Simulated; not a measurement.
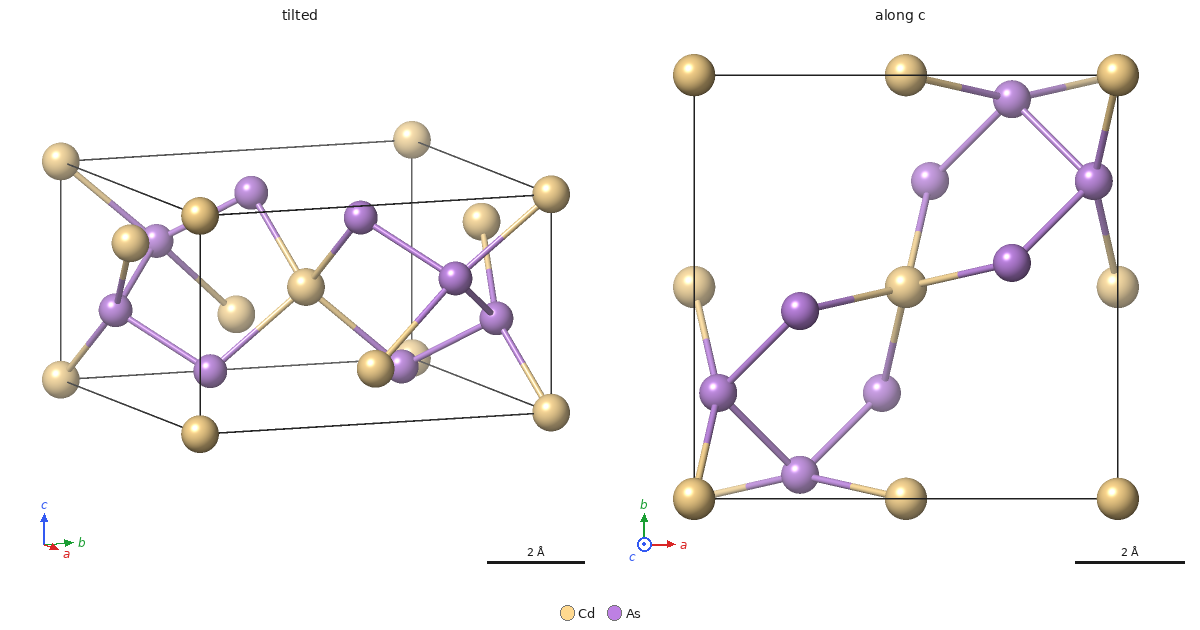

Ball-and-stick representation of a periodic structure, projected slightly off an axis and along the c axis. The box is the conventional unit cell; atoms on or close to its faces, edges and corners are drawn wherever they repeat.

CdAs2, space group I4_122 (No. 98), a = 7.823 Å, b = 7.823 Å, c = 4.576 Å, α = 90.00°, β = 90.00°, γ = 90.00°. It goes back to a structure listed in the Materials Project. The cell was then strained or its atoms displaced on purpose. The program was used for an electronic-structure calculation on it.

This one geometry was computed with an electronic-structure code (DFT, plane waves, PAW) at three levels of theory: r2SCAN, HSE06 and PBE. It was relaxed with r2SCAN and then strained.

Question: Which level gives the highest pressure at this volume, and what does that say about its equilibrium volume?

Answer: Highest: PBE (6.6 GPa), which points to the largest equilibrium volume. Lowest, with the smallest volume: r2SCAN (4.8 GPa) and HSE06 (4.6 GPa). Levels within 0.5 GPa of each other can't be told apart.

Question: How does the band gap change with the level of theory?

Answer: PBE: a gap of 0.45 eV, indirect; r2SCAN: a gap of 0.82 eV, indirect; HSE06: a gap of 1.14 eV, indirect.

Question: Collect the results in a table.

Answer:
| level | cutoff (eV) | k-mesh of the run's cell | gap (eV) | pressure (GPa) |
| --- | --- | --- | --- | --- |
| r2SCAN | 500 | 6×6×6 | 0.82 | 4.8 |
| HSE06 | 420 | 4×4×4 | 1.14 | 4.6 |
| PBE | 420 | 6×6×6 | 0.45 | 6.6 |

Gaps are taken on the k-mesh, the band path or extra points of each run.

Wall-clock times with 6 atoms in the input: PBE single point, 8.4 s; r2SCAN single point, 17 s; HSE06 single point, 2.9 min. They ran on 4 threads of Arm Neoverse V1. Launch command: `dft run input.yaml --threads 4 --pin off --max-ram 4608MiB --backend cpu --events-out ev --progress --plain --runs-dir out`. This isn't a like-for-like benchmark. The hosts were shared with other jobs. The program was a development build.
